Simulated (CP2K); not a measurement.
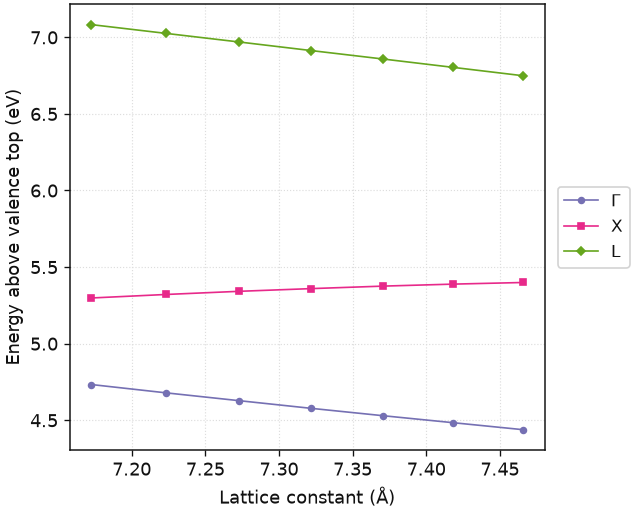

Lowest conduction level at each named k point, counted from the valence-band top at Γ.

System: rocksalt CsBr, space group Fm-3m (No. 225), 2 atoms in the primitive cell. The cell is scaled uniformly. CP2K; revPBE with D3(BJ) dispersion, POTENTIAL_UZH Cs GTH-PBE-q9, Br GTH-PBE-q7; TZVP-MOLOPT-PBE-GTH basis, no spin polarisation, no spin-orbit coupling, 6×6×6 k mesh, Gaussian smearing of 0.05 eV.

Question: How does each level move from a = 7.173 Å to a = 7.466 Å?

Answer: Γ falls by 0.29 eV, X rises by 0.10 eV and L falls by 0.33 eV.

Question: What are the deformation potentials dE/d ln V?

Answer: Straight lines against ln V have slopes of −2.5 eV at Γ, +0.8 eV at X and −2.8 eV at L.

Question: Which of these conduction levels is lowest, and does that change?

Answer: The lowest is the one at Γ, over the whole range, so among these points the gap stays direct.

The values:
| cell | Γ (eV) | X (eV) | L (eV) |
| --- | --- | --- | --- |
| a = 7.173 Å | 4.73 | 5.30 | 7.08 |
| a = 7.223 Å | 4.68 | 5.32 | 7.03 |
| a = 7.273 Å | 4.63 | 5.34 | 6.97 |
| a = 7.322 Å | 4.58 | 5.36 | 6.91 |
| a = 7.371 Å | 4.53 | 5.38 | 6.86 |
| a = 7.418 Å | 4.48 | 5.39 | 6.80 |
| a = 7.466 Å | 4.44 | 5.40 | 6.75 |

The potentials were made for another functional. The basis of atomic orbitals isn't converged, which shifts gaps and empty levels. Spin-orbit coupling is left out, which matters for Cs and Br. LDA, GGA and most meta-GGA functionals understate gaps. The usual form of CsBr is CsCl-type.

Run times: 7 timed runs behind this (revPBE+D3(BJ) single point; inputs of 2 atoms) needed 50 to 82 s of wall time each (median 57 s), on one thread of AMD EPYC 7R43 (Zen 3). Launch command: `OMP_NUM_THREADS=1 cp2k.psmp -i csbr_eos.inp -o csbr_eos.out`. The hosts were shared, so the times are rough.
